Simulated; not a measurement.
# Single-point calculation of AlAs

AlAs (4 atoms in the cell), computed with DFT, PBE, plane waves, PAW, no spin polarisation.

The structure derives from a Materials Project entry.

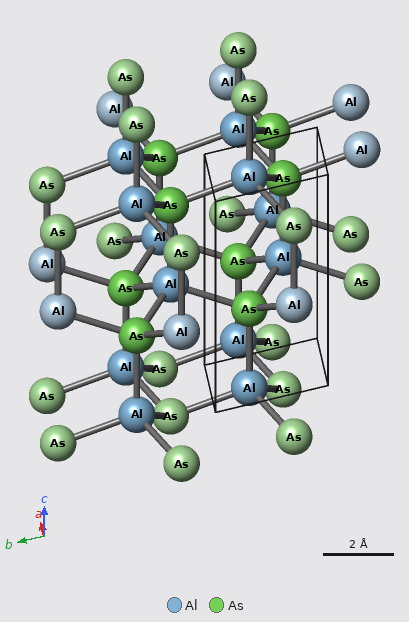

The structure as given in the input (ball-and-stick view of the cell of the calculation, repeated 2 × 2 × 1, seen at an oblique angle; neighbours outside the cell are drawn fainter). Near neighbours in the crystal (not all of them lie inside the picture): Al has 4 As at 2.43 Å; As has 4 Al at 2.43 Å.

### Key numbers

- outcome: converged
- space group (tolerance 0.01 Å): P6₃mc (186)
- electrons treated: 36
- free energy: −10789.1234 eV
- Fermi energy: 7.667 eV
- gap on the k-point mesh: 1.73 eV
- pressure: 4.99 GPa
- largest force (length of the vector): under 0.001 eV/Å
- hardware: 1 thread of Arm Neoverse V1, 24 GiB of memory available, shared host
- wall time: 9.2 s
- peak memory: 0.35 GiB

### Notes

Settings chosen away from the usual ones: scf.occupations.method set to gaussian (from fixed); scf.occupations.width set to 0.005.

### Input file
```yaml
crystal:
  lattice:
    - [3.954428959, 0.0, 0.0]
    - [-1.9772144795, 3.424635936, 0.0]
    - [0.0, 0.0, 6.504581713]
  atoms:
    - { symbol: Al, position: [0.3333333333, 0.6666666667, 0.0008998504] }
    - { symbol: Al, position: [0.6666666667, 0.3333333333, 0.5008998504] }
    - { symbol: As, position: [0.3333333333, 0.6666666667, 0.3751001496] }
    - { symbol: As, position: [0.6666666667, 0.3333333333, 0.8751001496] }
basis:
  ecutwfc: 420
kpoints:
  mp_grid: { grid: [12, 12, 4] }
hamiltonian:
  xc: pbe
scf:
  occupations: { method: gaussian, width: 0.005 }
output:
  forces: true
  eigenvalues: true
  stress: true
```

Run as:
```bash
dft run input.yaml --threads 1 --pin off --max-ram 3072MiB --backend cpu --events-out ev --progress --plain --runs-dir out
```

### What the program printed
```
Engine: dft, aarch64-unknown-linux-gnu
Pseudopotentials: kind: paw
Pseudopotential: Al, paw, valence charge 3, recommended cutoff 420 eV (normal), Al.paw
Pseudopotential: As, paw, valence charge 15, recommended cutoff 420 eV (normal), As.paw
Functional definition: PBE
  parameter kappa = 0.804
  parameter beta = 0.06672455060314922
  exchange = pbe_x(kappa = kappa, mu = beta*pi^2/3)
  correlation = pbe_c(beta = beta)
Crystal: 4 atoms, lattice volume = 88.088 Å³
Basis set: ecut = 420 eV, 1761 PW (Γ), exchange–correlation on 54×54×90 points (8 copies of the dense FFT grid, shifted against one another)
Bands: 22, of which v1, the nominal top of the filled ones, is band 18 counted from 1 (17 counted from 0)
Symmetry: 12 space group operations
Space group: P63mc (ITA 186), of the structure as read, at distance tolerance 4.4e-5 Å
k-points: 57 of 576 (time reversal used)
Non-local potential: Al, projectors of the file, l = 0: 2, l = 1: 2, l = 2: 1
Non-local potential: As, projectors of the file, l = 0: 2, l = 1: 2, l = 2: 3, l = 3: 1
PAW form: soft (Blöchl's): semilocal exchange-correlation on the pseudo side does not see the compensation charge
PAW one-centre angular grid: Al, 110 points (default); XC on 64 Gauss nodes
PAW one-centre angular grid: As, 590 points (default); XC on 64 Gauss nodes
Initial density: superposition of atomic densities (neutral atoms: chi_scale 0, normalization atom), corrected by the library's trained network
Initial wavefunctions: pseudopotential atomic-orbital guess
Functional: x = pbe(κ = 0.804, μ = 0.2195149727645171), c = pbe(β = 0.06672455060314922)
SCF iter   1: F=—  HF=-10789.124341 eV  |F-HF|=—  |Δ(HF+E_count)|=         —  Δρ=1.29e-3  dr2=2.57e-3  ethr=1.77e-3  ⟨swp⟩=6.2  Hψ=6238  notcnv=0
preconditioner: auto → Resta (q_TF=auto, 2.350 Å⁻¹)  ε∞=4.4  [insulator: Δε(μ)=1.714 eV  Ē_g=8.532 eV  σ=0.005 eV  W_gap=1.00  n_scr=22 (ndim 8)  ℏωp=15.8 eV  f_vac=0.015  D(μ)=0.00/eV (n_scr^D=0)  ε∞_Penn≈4.4]
SCF iter   2: F=—  HF=-10789.123430 eV  |F-HF|=—  |Δ(HF+E_count)|=   9.10e-4  Δρ=6.89e-4  dr2=7.29e-4  ethr=7.13e-6  ⟨swp⟩=2.0  Hψ=2037  notcnv=0
SCF iter   3: F=—  HF=-10789.123447 eV  |F-HF|=—  |Δ(HF+E_count)|=   1.69e-5  Δρ=1.50e-4  dr2=2.34e-5  ethr=2.03e-6  ⟨swp⟩=2.1  Hψ=1946  notcnv=0
SCF iter   4: F=—  HF=-10789.123366 eV  |F-HF|=—  |Δ(HF+E_count)|=   8.12e-5  Δρ=7.30e-5  dr2=8.43e-6  ethr=6.49e-8  ⟨swp⟩=2.0  Hψ=2280  notcnv=0
SCF iter   5: F=—  HF=-10789.123367 eV  |F-HF|=—  |Δ(HF+E_count)|=   7.59e-7  Δρ=3.87e-5  dr2=2.41e-6  ethr=2.34e-8  ⟨swp⟩=2.8  Hψ=2356  notcnv=0
SCF iter   6: F=—  HF=-10789.123367 eV  |F-HF|=—  |Δ(HF+E_count)|=   2.19e-7  Δρ=1.04e-5  dr2=1.43e-7  ethr=6.70e-9  ⟨swp⟩=2.0  Hψ=2280  notcnv=0
SCF iter   7: F=-10789.123367 eV  HF=-10789.123367 eV  |F-HF|=1.17e-9  |Δ(HF+E_count)|=   6.12e-8  Δρ=1.96e-6  dr2=3.93e-9  ethr=2.78e-10  ⟨swp⟩=4.1  Hψ=4124  notcnv=0
SCF 1 converged in 7 iterations: F = -10789.123367 eV  dr2 = 3.93e-9
  greatest PAW one-centre occupation: 0.999 electrons in one spin orbital (limit 2), on the As atom at site 2 (counted from 0), in its partial waves of l = 2
SCF converged after 7 iterations
Free energy (F): -10789.123367 eV
Harris-Foulkes:  -10789.123367 eV  (|F-HF|=1.17e-9)
Internal energy: -10789.123367 eV  (E = F + TS)
E sigma→0 (E₀):  -10789.123367 eV
Fermi energy:    7.666552 eV
--- Per-component energies (eV) ---
  E_band       = -522.096598
  E_kinetic    = 255.409963
  E_local      = -4185.378095  (includes V_loc(G=0)·N_el)
  E_nonlocal   = -1319.724521
  E_hartree    = 2245.162472
  E_xc         = -239.052961
  E_vxc        = -218.005849  (∫ρ·V_xc dr)
  E_paw        = -4606.162743  (= ΣΔE_a)
  E_vpaw       = 455.272823  (= ΣTr[D̂ρ^β])
  E_aug_tail   = 0.000010  (compensation charges beyond the density's cutoff)
  E_ewald      = -2939.377492
  E_smearing   = -0.000000  (= −TS)
  E_closure    = 0.000000  (closes the sum)
  Σ components = -10789.123367   (vs F -10789.123367, Δ=0.00e0)
--- Forces (eV/Å), atoms counted from 1 ---
  atom   1  Al     0.00000000     0.00000000    -0.00013302
  atom   2  Al     0.00000000    -0.00000000    -0.00013302
  atom   3  As    -0.00000000     0.00000000     0.00012864
  atom   4  As    -0.00000000    -0.00000000     0.00012864
  max |Σ_I F_I| component: 8.75e-6 eV/Å
--- Stress (GPa, compression-positive) ---
        4.985172      -0.000000      -0.000000
        0.000000       4.985172       0.000000
       -0.000000       0.000000       4.988905
  P = ⅓ Tr σ = 4.9864 GPa (49.864 kbar)
--- Band table (eV; the first three rows and the last of 57) ---
  k-point 0: bands = ["-27.6776", "-27.6773", "-27.6749", "-27.6749", "-27.6743", "-27.6743", "-27.6641", "-27.6641", "-27.6633", "-27.6633", "-5.3501", "-3.8683", "0.9804", "5.8002", "5.8002", "6.6555", "6.8005", "6.8005", "8.7103", "9.0966", "10.8338", "10.8338"]
  k-point 1: bands = ["-27.6776", "-27.6773", "-27.6748", "-27.6748", "-27.6744", "-27.6744", "-27.6639", "-27.6639", "-27.6634", "-27.6634", "-5.1917", "-4.1775", "1.6369", "5.2230", "5.9220", "5.9220", "6.6225", "6.6225", "8.9205", "9.9991", "10.9703", "10.9703"]
  k-point 2: bands = ["-27.6775", "-27.6775", "-27.6746", "-27.6746", "-27.6746", "-27.6746", "-27.6637", "-27.6637", "-27.6637", "-27.6637", "-4.7511", "-4.7511", "3.2248", "3.2248", "6.2451", "6.2451", "6.2451", "6.2451", "9.5037", "9.5037", "11.4121", "11.4121"]
  k-point 56: bands = ["-27.6767", "-27.6767", "-27.6743", "-27.6743", "-27.6741", "-27.6741", "-27.6634", "-27.6634", "-27.6634", "-27.6634", "-3.4025", "-3.4025", "1.3127", "1.3127", "3.2261", "3.2261", "5.4369", "5.4369", "9.5578", "9.5578", "11.3971", "11.3971"]
```
